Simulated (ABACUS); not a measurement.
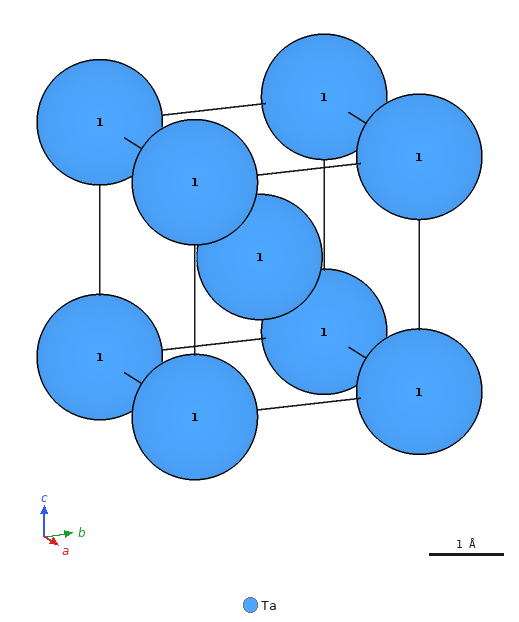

**Figure 1.** The structure (spheres-only view of the cell 2 times as large as that of the calculation, set on its symmetry axes, seen slightly off an axis; atoms are numbered from 1 in the order of the input).

**Ta: band-structure run**

The run: band-structure run of Ta (1 atom in the cell). Method and program: Kohn-Sham DFT of a periodic cell, TPSS, SG15 ONCV 1.2 PBE, no spin polarisation (ABACUS 3.10.1).

The structure derives from an entry of the Crystallography Open Database. It belongs to a series of runs on one base structure; here: bands on the converged density.

### Input
```
INPUT_PARAMETERS
suffix              Ta
calculation         nscf
basis_type          pw
pseudo_dir          ./
symmetry            -1
dft_functional      MGGA_X_TPSS+MGGA_C_TPSS
ecutwfc             69.0
pseudo_rcut         10
nspin               1
nbands              24
ks_solver           dav
smearing_method     fd
smearing_sigma      0.00367493
scf_thr             1e-08
scf_nmax            100
mixing_type         broyden
mixing_beta         0.7
mixing_tau          1
init_chg            file
pw_diag_thr         1e-07
out_band            1
kpar                4
```

### File STRU
```
ATOMIC_SPECIES
Ta 180.9479 Ta_ONCV_PBE-1.2.upf

LATTICE_CONSTANT
1.8897261246

LATTICE_VECTORS
-1.6512800000 1.6512800000 1.6512800000
1.6512800000 -1.6512800000 1.6512800000
1.6512800000 1.6512800000 -1.6512800000

ATOMIC_POSITIONS
Direct

Ta
0.0
1
0.0000000000 0.0000000000 0.0000000000 1 1 1
```

### File KPT
```
K_POINTS
8
Line
0.00000000 0.00000000 0.00000000 10 // G
0.50000000 -0.50000000 0.50000000 10 // H
0.00000000 0.00000000 0.50000000 10 // N
0.00000000 0.00000000 0.00000000 10 // G
0.25000000 0.25000000 0.25000000 10 // P
0.50000000 -0.50000000 0.50000000 1 // H
0.25000000 0.25000000 0.25000000 10 // P
0.00000000 0.00000000 0.50000000 1 // N
```

Run on 4 threads of Intel Xeon (Sapphire Rapids), 16 GiB of memory available, shared host.

Launch command:
```bash
OMP_NUM_THREADS=1 mpirun -np 4 abacus > log
```

### Output
```
ABACUS v3.10.1

               Atomic-orbital Based Ab-initio Computation at UStc

 ------------------------------------------------------------------------------------

 READING GENERAL INFORMATION
                           global_out_dir = OUT.Ta/
                           global_in_card = INPUT
                               pseudo_dir = ./
                              orbital_dir =
                                    DSIZE = 4
                                    GSIZE = 1

 READING UNITCELL INFORMATION
                                    ntype = 1
                  lattice constant (Bohr) = 1.88973
              lattice constant (Angstrom) = 1

 READING ATOM TYPE 1
                               atom label = Ta
                      L=0, number of zeta = 1
                      L=1, number of zeta = 1
                      L=2, number of zeta = 1
             number of atom for this type = 1

                        TOTAL ATOM NUMBER = 1
DIRECT COORDINATES
    atom                   x                   y                   z     mag                  vx                  vy                  vz
taud_Ta1            0.0000000000        0.0000000000        0.0000000000  0.0000        0.0000000000        0.0000000000        0.0000000000

                          Volume (Bohr^3) = 121.54
                             Volume (A^3) = 18.0103

 Lattice vectors: (Cartesian coordinate: in unit of a_0)
             -1.65128            +1.65128            +1.65128
             +1.65128            -1.65128            +1.65128
             +1.65128            +1.65128            -1.65128
 Reciprocal vectors: (Cartesian coordinate: in unit of 2 pi/a_0)
                   +0           +0.302795           +0.302795
            +0.302795                  +0           +0.302795
            +0.302795           +0.302795                  +0
 The esolver type has been set to : ksdft_pw

                PAO radial cut off (Bohr) = 10

 Read in pseudopotential file is Ta_ONCV_PBE-1.2.upf
                     pseudopotential type = NC
          exchange-correlation functional = PBE
                 nonlocal core correction = 0
                        valence electrons = 27
                                     lmax = 3
                           number of zeta = 0
                     number of projectors = 8
                           L of projector = 0
                           L of projector = 0
                           L of projector = 1
                           L of projector = 1
                           L of projector = 2
                           L of projector = 2
                           L of projector = 3
                           L of projector = 3
 XC functional updated to : MGGA_X_TPSS+MGGA_C_TPSS
          exchange-correlation functional = MGGA_X_TPSS+MGGA_C_TPSS
     initial pseudo atomic orbital number = 0

 SETUP THE ELECTRONS NUMBER
            electron number of element Ta = 27
      total electron number of element Ta = 27
            AUTOSET number of electrons:  = 27
                           occupied bands = 14
                                   NBANDS = 24
                                   NLOCAL = 9

%%%%%%%%%%%%%%%%%%%%%%%%%%%%%%%%%%%%%%%%%%%%%%%%%%%%%%%%%%%%%%%%%%%%%%%%%%%%%%%%%%%%%%%%%%%%%%%%%%%%%%%%%%
 Warning: the number of valence electrons in pseudopotential > 5 for Ta: [Xe] 4f14 5d3 6s2
 Pseudopotentials with additional electrons can yield (more) accurate outcomes, but may be less efficient.
 If you're confident that your chosen pseudopotential is appropriate, you can safely ignore this warning.
%%%%%%%%%%%%%%%%%%%%%%%%%%%%%%%%%%%%%%%%%%%%%%%%%%%%%%%%%%%%%%%%%%%%%%%%%%%%%%%%%%%%%%%%%%%%%%%%%%%%%%%%%%

 SETUP THE PLANE WAVE BASIS
 energy cutoff for charge/potential (unit:Ry) = 276
            fft grid for charge/potential = [ 30, 30, 30 ]
                        fft grid division = [ 1, 1, 1 ]
        big fft grid for charge/potential = [ 30, 30, 30 ]
                                     nbxx = 27000
                                     nrxx = 27000

 SETUP PLANE WAVES FOR CHARGE/POTENTIAL
                    number of plane waves = 9453
                         number of sticks = 611

 PARALLEL PW FOR CHARGE/POTENTIAL
     PROC   COLUMNS(POT)             PW
        1            611           9453
 --------------- sum -------------------
        1            611           9453
                            number of |g| = 127
                                  max |g| = 24.9383
                                  min |g| = 0

----------- Double Check Mixing Parameters Begin ------------
mixing_type: broyden
mixing_beta: 0.7
mixing_gg0: 1
mixing_gg0_min: 0.1
mixing_ndim: 8
----------- Double Check Mixing Parameters End ------------

 SETUP K-POINTS
                                    nspin = 1
                                   nkstot = 62
K-POINTS DIRECT COORDINATES
 KPOINTS    DIRECT_X    DIRECT_Y    DIRECT_Z  WEIGHT
       1  0.00000000  0.00000000  0.00000000  1.0000
       2  0.05000000 -0.05000000  0.05000000  1.0000
       3  0.10000000 -0.10000000  0.10000000  1.0000
       4  0.15000000 -0.15000000  0.15000000  1.0000
       5  0.20000000 -0.20000000  0.20000000  1.0000
       6  0.25000000 -0.25000000  0.25000000  1.0000
       7  0.30000000 -0.30000000  0.30000000  1.0000
       8  0.35000000 -0.35000000  0.35000000  1.0000
       9  0.40000000 -0.40000000  0.40000000  1.0000
      10  0.45000000 -0.45000000  0.45000000  1.0000
      11  0.50000000 -0.50000000  0.50000000  1.0000
      12  0.45000000 -0.45000000  0.50000000  1.0000
      13  0.40000000 -0.40000000  0.50000000  1.0000
      14  0.35000000 -0.35000000  0.50000000  1.0000
      15  0.30000000 -0.30000000  0.50000000  1.0000
      16  0.25000000 -0.25000000  0.50000000  1.0000
      17  0.20000000 -0.20000000  0.50000000  1.0000
      18  0.15000000 -0.15000000  0.50000000  1.0000
      19  0.10000000 -0.10000000  0.50000000  1.0000
      20  0.05000000 -0.05000000  0.50000000  1.0000
      21  0.00000000  0.00000000  0.50000000  1.0000
      22  0.00000000  0.00000000  0.45000000  1.0000
      23  0.00000000  0.00000000  0.40000000  1.0000
      24  0.00000000  0.00000000  0.35000000  1.0000
      25  0.00000000  0.00000000  0.30000000  1.0000
      26  0.00000000  0.00000000  0.25000000  1.0000
      27  0.00000000  0.00000000  0.20000000  1.0000
      28  0.00000000  0.00000000  0.15000000  1.0000
      29  0.00000000  0.00000000  0.10000000  1.0000
      30  0.00000000  0.00000000  0.05000000  1.0000
[... 32 further k points ...]

           k-point number in this process = 16
       minimum distributed K point number = 15

[... K-POINTS CARTESIAN COORDINATES: 16 rows ...]

[... K-POINTS DIRECT COORDINATES: 16 rows ...]

 SETUP PLANE WAVES FOR WAVE FUNCTIONS
     energy cutoff for wavefunc (unit:Ry) = 69
              fft grid for wave functions = [ 30, 30, 30 ]
                    number of plane waves = 1601
                         number of sticks = 181

 PARALLEL PW FOR WAVE FUNCTIONS
     PROC   COLUMNS(POT)             PW
        1            181           1601
 --------------- sum -------------------
        1            181           1601

 SETUP NONLOCAL PSEUDOPOTENTIALS IN PLANE WAVE BASIS
 Ta non-local projectors:
 projector 1 L=0
 projector 2 L=0
 projector 3 L=1
 projector 4 L=1
 projector 5 L=2
 projector 6 L=2
 projector 7 L=3
 projector 8 L=3
      TOTAL NUMBER OF NONLOCAL PROJECTORS = 32

 Init Non-Local PseudoPotential table :
 Init Non-Local-Pseudopotential done.

                                     npwx = 1205

 -------------------------------------------
 NONSELF-CONSISTENT
 -------------------------------------------
                                 init_chg = file
 try to read charge from file
 Read in the charge density: OUT.Ta//Ta-CHARGE-DENSITY.restart
 try to read kinetic energy density from file
 Read in the kinetic energy density: OUT.Ta//Ta-TAU-DENSITY.restart

 PW ALGORITHM --------------- ION=   1  ELEC=   1--------------------------------
 k(1/62) Iter steps (avg)=11 threshold=1e-07
 k(2/62) Iter steps (avg)=12 threshold=1e-07
 k(3/62) Iter steps (avg)=11 threshold=1e-07
 k(4/62) Iter steps (avg)=11 threshold=1e-07
 k(5/62) Iter steps (avg)=12 threshold=1e-07
 k(6/62) Iter steps (avg)=14 threshold=1e-07
 k(7/62) Iter steps (avg)=12 threshold=1e-07
 k(8/62) Iter steps (avg)=13 threshold=1e-07
 k(9/62) Iter steps (avg)=12 threshold=1e-07
 k(10/62) Iter steps (avg)=14 threshold=1e-07
 k(11/62) Iter steps (avg)=13 threshold=1e-07
 k(12/62) Iter steps (avg)=17 threshold=1e-07
 k(13/62) Iter steps (avg)=14 threshold=1e-07
 k(14/62) Iter steps (avg)=13 threshold=1e-07
 k(15/62) Iter steps (avg)=13 threshold=1e-07
 k(16/62) Iter steps (avg)=12 threshold=1e-07
[... levels at 16 k points of this process ...]

 Density error is 0.00000000000
                          Error Threshold = 1.00000000000e-07
----------------------------------------------------------
     Energy           Rydberg                 eV
----------------------------------------------------------
 E_KohnSham     -496.3393305501      -6753.0430369868
 E_KS(sigma->0) -496.3385832698      -6753.0328697164
 E_Harris       -496.3393305501      -6753.0430369868
 E_band         14.0464428449        191.1116593221
 E_one_elec     -128.9421052808      -1754.3473439347
 E_Hartree      97.9186827360        1332.2520258633
 E_xc           -40.2175893244       -547.1883746363
 E_Ewald        -425.0968241202      -5783.7390097382
 E_entropy(-TS) -0.0014945607        -0.0203345410
 E_descf        0.0000000000         0.0000000000
 E_exx          0.0000000000         0.0000000000
 E_Fermi        2.2352059068         30.4115365363
----------------------------------------------------------

 charge density convergence is achieved
 final etot is -6753.0430370 eV
 EFERMI = 30.411536536 eV

 STATE ENERGY(eV) AND OCCUPATIONS    NSPIN == 1
 1/16 kpoint (Cartesian) = 0.0000 0.0000 0.0000 (1205 pws)
       1       -37.8120      0.0322581
       2       -3.55881      0.0322581
       3       -3.55881      0.0322581
       4       -3.55881      0.0322581
       5        10.9263      0.0322581
       6        10.9263      0.0322581
       7        10.9263      0.0322581
       8        10.9782      0.0322581
       9        10.9782      0.0322581
      10        10.9782      0.0322581
      11        11.0133      0.0322581
      12        21.8380      0.0322581
      13        30.4706     0.00757285
      14        30.4706     0.00757285
      15        30.4706     0.00757285
      16        33.7024    8.40585e-31
      17        33.7024    8.40585e-31
      18        44.3270        0.00000
      19        44.3270        0.00000
      20        44.3270        0.00000
      21        55.4187        0.00000
      22        55.4187        0.00000
      23        58.0965        0.00000
      24        58.0965        0.00000

 2/16 kpoint (Cartesian) = 0.0000 0.030280 0.0000 (1185 pws)
       1       -37.8065      0.0322581
       2       -3.60098      0.0322581
       3       -3.57775      0.0322581
       4       -3.57775      0.0322581
       5        10.9276      0.0322581
       6        10.9285      0.0322581
       7        10.9285      0.0322581
       8        10.9760      0.0322581
       9        10.9775      0.0322581
      10        10.9775      0.0322581
      11        11.0101      0.0322581
      12        22.0599      0.0322581
      13        30.4378      0.0119932
      14        30.4378      0.0119932
      15        30.5765     0.00114884
      16        33.3255    1.57804e-27
      17        33.8306    6.47075e-32
      18        44.7105        0.00000
      19        44.7105        0.00000
      20        44.7412        0.00000
      21        52.9456        0.00000
      22        55.7181        0.00000
      23        57.8733        0.00000
      24        57.8733        0.00000

 3/16 kpoint (Cartesian) = 0.0000 0.060559 0.0000 (1189 pws)
       1       -37.7908      0.0322581
       2       -3.71595      0.0322581
       3       -3.63301      0.0322581
       4       -3.63300      0.0322581
       5        10.9315      0.0322581
       6        10.9347      0.0322581
       7        10.9347      0.0322581
       8        10.9699      0.0322581
       9        10.9754      0.0322581
      10        10.9754      0.0322581
      11        11.0009      0.0322581
      12        22.6987      0.0322581
      13        30.3806      0.0209592
      14        30.3806      0.0209592
      15        30.8906    2.22779e-06
      16        32.3750    2.84510e-19
      17        34.1813    5.81403e-35
      18        45.7767        0.00000
      19        45.8018        0.00000
      20        45.8018        0.00000
      21        49.5501        0.00000
      22        56.6378        0.00000
      23        57.0631        0.00000
      24        57.0631        0.00000

 4/16 kpoint (Cartesian) = 0.0000 0.090839 0.0000 (1164 pws)
       1       -37.7669      0.0322581
       2       -3.87414      0.0322581
       3       -3.71984      0.0322581
       4       -3.71984      0.0322581
       5        10.9379      0.0322581
       6        10.9439      0.0322581
       7        10.9439      0.0322581
       8        10.9613      0.0322581
       9        10.9721      0.0322581
      10        10.9721      0.0322581
      11        10.9870      0.0322581
      12        23.6743      0.0322581
      13        30.3936      0.0189985
      14        30.3936      0.0189985
      15        31.1667    8.89238e-09
      16        31.4020    8.04330e-11
      17        34.6278    7.69676e-39
      18        46.6163        0.00000
      19        47.0599        0.00000
      20        47.4256        0.00000
      21        47.4256        0.00000
      22        55.5369        0.00000
      23        55.5369        0.00000
      24        58.2190        0.00000

 5/16 kpoint (Cartesian) = 0.0000 0.12112 0.0000 (1184 pws)
       1       -37.7376      0.0322581
       2       -4.03961      0.0322581
       3       -3.83053      0.0322581
       4       -3.83053      0.0322581
       5        10.9465      0.0322581
       6        10.9523      0.0322581
       7        10.9541      0.0322581
       8        10.9541      0.0322581
       9        10.9685      0.0322581
      10        10.9685      0.0322581
      11        10.9700      0.0322581
      12        24.8503      0.0322581
      13        29.9235      0.0322562
      14        30.5719     0.00125435
      15        30.5719     0.00125435
      16        32.0912    8.31179e-17
      17        34.9003    3.30813e-41
      18        44.6765        0.00000
      19        48.3311        0.00000
      20        49.0978        0.00000
      21        49.0978        0.00000
      22        53.8382        0.00000
      23        53.8382        0.00000
      24        60.4674        0.00000

 6/16 kpoint (Cartesian) = 0.0000 0.15140 0.0000 (1180 pws)
       1       -37.7064      0.0322581
       2       -4.18176      0.0322581
       3       -3.95475      0.0322581
       4       -3.95475      0.0322581
       5        10.9448      0.0322581
       6        10.9518      0.0322581
       7        10.9570      0.0322581
       8        10.9588      0.0322581
       9        10.9588      0.0322581
      10        10.9699      0.0322581
      11        10.9699      0.0322581
      12        26.0045      0.0322581
      13        28.7688      0.0322581
      14        30.9849    3.37351e-07
      15        30.9849    3.37351e-07
      16        32.9264    4.62431e-24
      17        34.7574    5.76743e-40
      18        44.1758        0.00000
      19        48.9371        0.00000
      20        48.9371        0.00000
      21        49.4808        0.00000
      22        54.0725        0.00000
      23        54.0725        0.00000
      24        59.6856        0.00000

[... levels at 10 further k points ...]

 --------------------------------------------
 !FINAL_ETOT_IS -6753.043036986840 eV
 --------------------------------------------

 Output bands in file: OUT.Ta/BANDS_1.dat
```

### Standard output
```
ABACUS
v3.10.1

               Atomic-orbital Based Ab-initio Computation at UStc

 dft_functional readin is: MGGA_X_TPSS+MGGA_C_TPSS
 dft_functional in pseudopot file is: PBE
 Please make sure this is what you need

%%%%%%%%%%%%%%%%%%%%%%%%%%%%%%%%%%%%%%%%%%%%%%%%%%%%%%%%%%%%%%%%%%%%%%%%%%%%%%%%%%%%%%%%%%%%%%%%%%%%%%%%%
 Warning: the number of valence electrons in pseudopotential > 5 for Ta: [Xe] 4f14 5d3 6s2
 Pseudopotentials with additional electrons can yield (more) accurate outcomes, but may be less efficient.
 If you're confident that your chosen pseudopotential is appropriate, you can safely ignore this warning.
%%%%%%%%%%%%%%%%%%%%%%%%%%%%%%%%%%%%%%%%%%%%%%%%%%%%%%%%%%%%%%%%%%%%%%%%%%%%%%%%%%%%%%%%%%%%%%%%%%%%%%%%%

 UNIFORM GRID DIM        : 30 * 30 * 30
 UNIFORM GRID DIM(BIG)   : 30 * 30 * 30
func,idMGGA_X_TPSS 202
func,idMGGA_C_TPSS 231
 ---------------------------------------------------------
 ---------------------------------------------------------
 SPIN    KPOINTS         PROCESSORS  THREADS
 1       62              4           4
 ---------------------------------------------------------
 Use plane wave basis
 ---------------------------------------------------------
 ELEMENT NATOM       XC
 Ta      1
 ---------------------------------------------------------
 Initial plane wave basis and FFT box
 ---------------------------------------------------------
 -------------------------------------------
 NONSELF-CONSISTENT :
 -------------------------------------------
 START CHARGE      : file
 ITER       ETOT/eV          EDIFF/eV         DRHO         DKIN     TIME/s
 DA1     -6.75304304e+03   0.00000000e+00   0.0000e+00   0.0000e+00   8.74
```

### Key numbers

| quantity | value |
| --- | --- |
| outcome | converged |
| space group (tolerance 0.01 Å) | Im-3m (229) |
| electrons treated | 27 |
| Fermi energy of the self-consistent step | 29.572 eV |
| wall time | 9.1 s (CPU time 36 s) |
| peak memory | 0.36 GiB |

Spin–orbit coupling is left out, which matters for Ta.
